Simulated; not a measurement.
A series of calculations on CoO

**1. Vibrations**

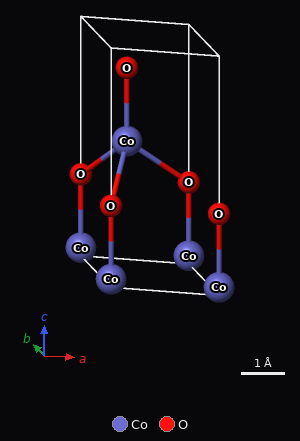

Lattice vibrations of a crystal of CoO relaxed at 5 GPa, at the zone centre. Style: ball-and-stick. Shown: the cell of the calculation, slightly off an axis.

The calculation used DFT LDA, scalar-relativistic, plane waves, PAW.

Input file:
```yaml
crystal:
  lattice:
    - [2.6220072759, 0.0, 0.0]
    - [-1.311003638, 2.2707249098, 0.0]
    - [0.0, 0.0, 5.8925442843]
  atoms:
    - { symbol: Co, position: [0.0, 0.0, 0.0341477418], spin: -1.69 }
    - { symbol: Co, position: [0.3333333333, 0.6666666667, 0.5341481455], spin: 1.69 }
    - { symbol: O, position: [0.0, 0.0, 0.3408524019] }
    - { symbol: O, position: [0.3333333333, 0.6666666667, 0.8408527109] }
basis:
  ecutwfc: 420
kpoints:
  mp_grid: { grid: [18, 18, 8] }
hamiltonian:
  xc: lda
scf:
  occupations: { method: gaussian, width: 0.2 }
output:
  eigenvalues: true
  populations: true
magnetization:
  spin_polarized: true
phonons:
  method: dfpt
  eigenvectors: true
```

Run as
```bash
dft run input.yaml --threads 2 --pin off --max-ram 6144MiB --backend cpu --events-out ev --progress --plain --runs-dir out
```

The frequencies depend somewhat on the k-mesh and the smearing.

Question: List the optical modes.

Answer: The calculation's cell holds 4 atoms, so there are 9 optical modes, in 6 levels. The optical modes span 2E₂ + E₁ + 2B₁ + A₁. No level is unstable.

```csv
level,symmetry,frequency (cm⁻¹),activity
1,E₂,144,Raman-active
2,E₁,327,infrared- and Raman-active
3,B₁,383,silent
4,E₂,430,Raman-active
5,A₁,605,infrared- and Raman-active
6,B₁,609,silent
```

In this calculation the crystal has no gap, so free carriers would screen its infrared response.

The displacement patterns (one member of each degenerate set):

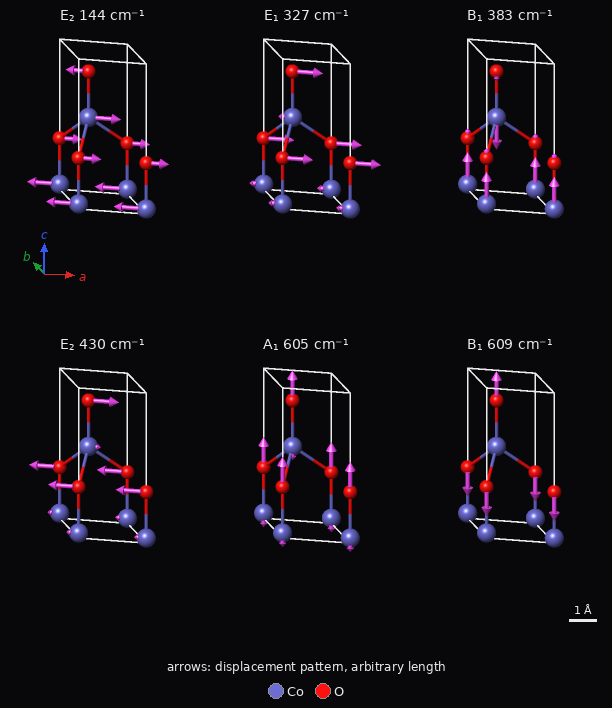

**2. Vibrations**

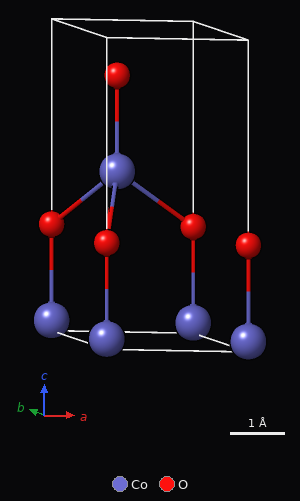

Phonons of solid CoO at 1.02 times its rest volume, space group P6₃mc (No. 186), at the zone centre. The picture is a ball-and-stick view of the cell of the calculation, seen slightly off an axis.

The calculation used an electronic-structure code, DFT LDA, scalar-relativistic, plane waves, PAW.

The input:
```yaml
crystal:
  lattice:
    - [2.6785373378, 0.0, 0.0]
    - [-1.3392686689, 2.3196813795, 0.0]
    - [0.0, 0.0, 5.9096372536]
  atoms:
    - { symbol: Co, position: [0.0, 0.0, 0.0331904188], spin: -1.82 }
    - { symbol: Co, position: [0.3333333333, 0.6666666667, 0.5331897944], spin: 1.82 }
    - { symbol: O, position: [0.0, 0.0, 0.3418115727] }
    - { symbol: O, position: [0.3333333333, 0.6666666667, 0.8418092141] }
basis:
  ecutwfc: 420
kpoints:
  mp_grid: { grid: [18, 18, 8] }
hamiltonian:
  xc: lda
scf:
  occupations: { method: gaussian, width: 0.2 }
output:
  eigenvalues: true
  populations: true
magnetization:
  spin_polarized: true
phonons:
  method: dfpt
  eigenvectors: true
```

Run as
```bash
dft run input.yaml --threads 2 --pin off --max-ram 6144MiB --backend cpu --events-out ev --progress --plain --runs-dir out
```

The frequencies depend somewhat on the k-mesh and the smearing.

List the optical modes.

Answer. The calculation's cell holds 4 atoms, so there are 9 optical modes, in 6 levels. The optical modes span 2E₂ + E₁ + 2B₁ + A₁. No level is unstable.

```tsv
level	symmetry	frequency (cm⁻¹)	activity
1	E₂	138	Raman-active
2	E₁	304	infrared- and Raman-active
3	B₁	367	silent
4	E₂	408	Raman-active
5	A₁	579	infrared- and Raman-active
6	B₁	590	silent
```

In this calculation the crystal has no gap, so free carriers would screen its infrared response.

The displacement patterns (one member of each degenerate set):

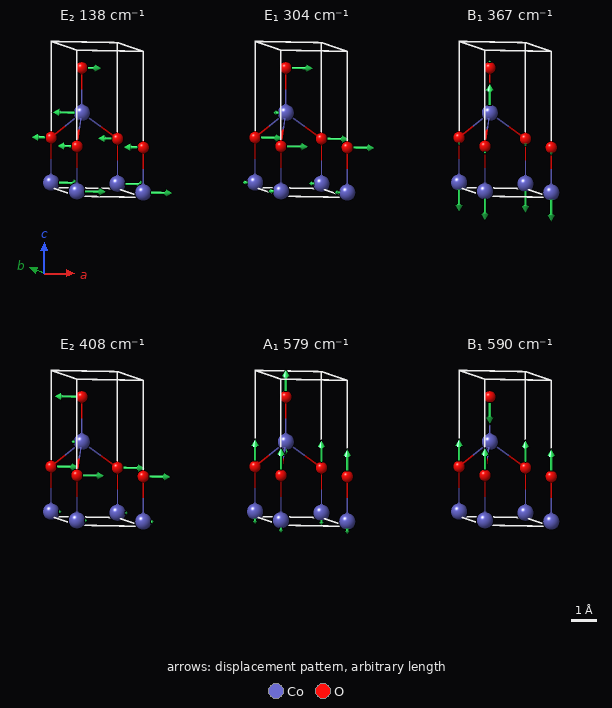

**3. One mode**

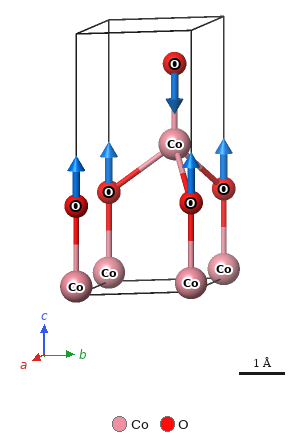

One vibrational mode of a crystal of CoO at the zone centre. The blue arrows are the displacements of the atoms (eigenvector over the root of the mass), of arbitrary overall length and sign. A ball-and-stick model of the cell of the calculation, seen slightly off an axis.

Method: DFT LDA, scalar-relativistic, plane waves, PAW.

Input
```yaml
crystal:
  lattice:
    - [2.6534853059, 0.0, 0.0]
    - [-1.326742653, 2.2979856835, 0.0]
    - [0.0, 0.0, 5.9036783433]
  atoms:
    - { symbol: Co, position: [0.0, 0.0, 0.0336106703], spin: -1.76 }
    - { symbol: Co, position: [0.3333333333, 0.6666666667, 0.5336107041], spin: 1.76 }
    - { symbol: O, position: [0.0, 0.0, 0.3413898057] }
    - { symbol: O, position: [0.3333333333, 0.6666666667, 0.8413898199] }
basis:
  ecutwfc: 420
kpoints:
  mp_grid: { grid: [18, 18, 8] }
hamiltonian:
  xc: lda
scf:
  occupations: { method: gaussian, width: 0.2 }
output:
  eigenvalues: true
  populations: true
magnetization:
  spin_polarized: true
phonons:
  method: dfpt
  eigenvectors: true
```

Command:
```bash
dft run input.yaml --threads 2 --pin off --max-ram 6144MiB --backend cpu --events-out ev --progress --plain --runs-dir out
```

The frequencies depend somewhat on the k-mesh and the smearing.

Give the symmetry, activity and frequency of this mode.

Answer. This is the B₁ mode at 598 cm⁻¹, the highest optical level, silent by symmetry (neither infrared- nor Raman-active). The Co atoms hardly move; all motion is along c; atoms of one kind move against one another, with no net shift of their sublattice; it stretches short Co–O bonds (1.82 Å); the kinetic energy is shared as O 99 %, Co 1 %.

**4. One mode**

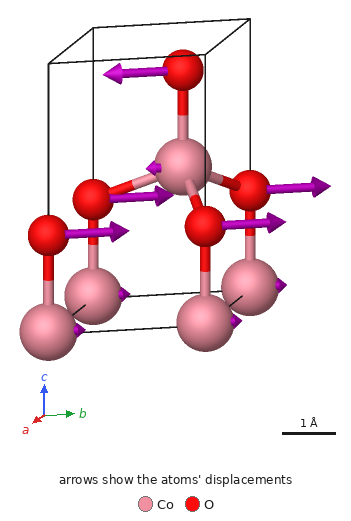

One vibrational mode of solid CoO at the zone centre. The purple arrows give the relative displacements of the atoms. A ball-and-stick model of the cell of the calculation, seen slightly off an axis.

All numbers below come from an electronic-structure code, DFT PBEsol, scalar-relativistic, plane waves, PAW.

Input
```yaml
crystal:
  lattice:
    - [3.0504927388, 0.0, 0.0]
    - [-1.5252463694, 2.6418042058, 0.0]
    - [0.0, 0.0, 5.2535417971]
  atoms:
    - { symbol: Co, position: [0.0, 0.0, 0.0094969459], spin: -2.08 }
    - { symbol: Co, position: [0.3333333333, 0.6666666667, 0.5095034253], spin: 2.08 }
    - { symbol: O, position: [0.0, 0.0, 0.3655057128], spin: 0.16 }
    - { symbol: O, position: [0.3333333333, 0.6666666667, 0.8654949159], spin: -0.16 }
basis:
  ecutwfc: 420
kpoints:
  mp_grid: { grid: [18, 18, 10] }
hamiltonian:
  xc: pbesol
scf:
  occupations: { method: gaussian, width: 0.15 }
output:
  eigenvalues: true
  populations: true
magnetization:
  spin_polarized: true
phonons:
  method: fd
  supercell: [1, 1, 1]
  amplitude: 0.02
  eigenvectors: true
  dielectric: false
```

Command:
```bash
dft run input.yaml --threads 2 --pin off --max-ram 5120MiB --backend cpu --events-out ev --progress --plain --runs-dir out
```

Describe the mode and give its frequency.

Answer. This is the E₂ mode (doubly degenerate; one member of the set is drawn) at 396 cm⁻¹, optical level 4 of 6, counted from below, Raman-active by symmetry. All motion is along b; atoms of one kind move against one another, with no net shift of any sublattice; it stretches the Co–O bonds (1.92 Å); the kinetic energy is shared as O 84 %, Co 16 %.

**5. Softest mode**

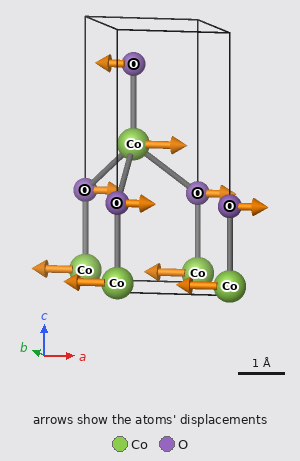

The lowest optical mode of crystalline CoO relaxed at 15 GPa, space group P6₃mc (No. 186), at the zone centre. The orange arrows are the displacements of the atoms (eigenvector over the root of the mass), of arbitrary overall length and sign. Style: ball-and-stick. Shown: the cell of the calculation, slightly off an axis.

Method: DFT LDA, scalar-relativistic, plane waves, PAW. (plane-wave cutoff 420 eV; k-point mesh 18 × 18 × 8; occupations gaussian; smearing width 0.2 eV; target pressure 15 GPa; collinear spin)

The frequencies depend somewhat on the k-mesh and the smearing.

Is this crystal at a minimum with respect to the drawn distortion?

Answer. Yes: this softest mode has a real frequency, and so have all others here. That speaks for this wave vector alone: the rest of the zone isn't judged here. This is the E₂ mode (doubly degenerate; one member of the set is drawn) at 149 cm⁻¹, the lowest optical level, Raman-active by symmetry. All motion is along a; atoms of one kind move against one another, with no net shift of any sublattice; it mainly bends the Co–O bonds; the kinetic energy is shared as Co 88 %, O 12 %.

**6. Softest mode**

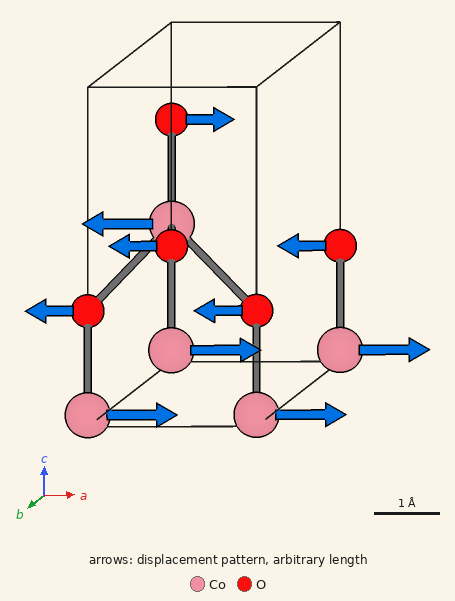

The lowest optical mode of crystalline CoO at 0.98 times its rest volume, space group P6₃mc (No. 186), at the zone centre. Displacements are drawn as blue arrows; their common scale and sign are arbitrary. Style: ball-and-stick. Shown: the cell of the calculation, from a free direction.

All numbers below come from DFT LDA, scalar-relativistic, plane waves, PAW. (plane-wave cutoff 420 eV; k-point mesh 18 × 18 × 8; occupations gaussian; smearing width 0.2 eV; collinear spin)

The frequencies depend somewhat on the k-mesh and the smearing.

### Is the structure stable against all modes at this point?

Yes: this softest mode has a real frequency, and so have all others here. That speaks for this wave vector alone: the rest of the zone isn't judged here. This is the E₂ mode (doubly degenerate; one member of the set is drawn) at 143 cm⁻¹, the lowest optical level, Raman-active by symmetry. All motion is along a; atoms of one kind move against one another, with no net shift of any sublattice; it mainly bends the Co–O bonds; the kinetic energy is shared as Co 89 %, O 11 %.

Wall time of the runs, where recorded: LDA phonon run (4 runs), 4.9 to 5.6 min each on 2 threads of AMD EPYC 9R45 (Zen 5); PBEsol phonon run, 7.4 min on 2 threads of Intel Xeon 6975P-C (Granite Rapids). Each time covers all that its run computed. The hosts were shared with other jobs. The program was a development build.
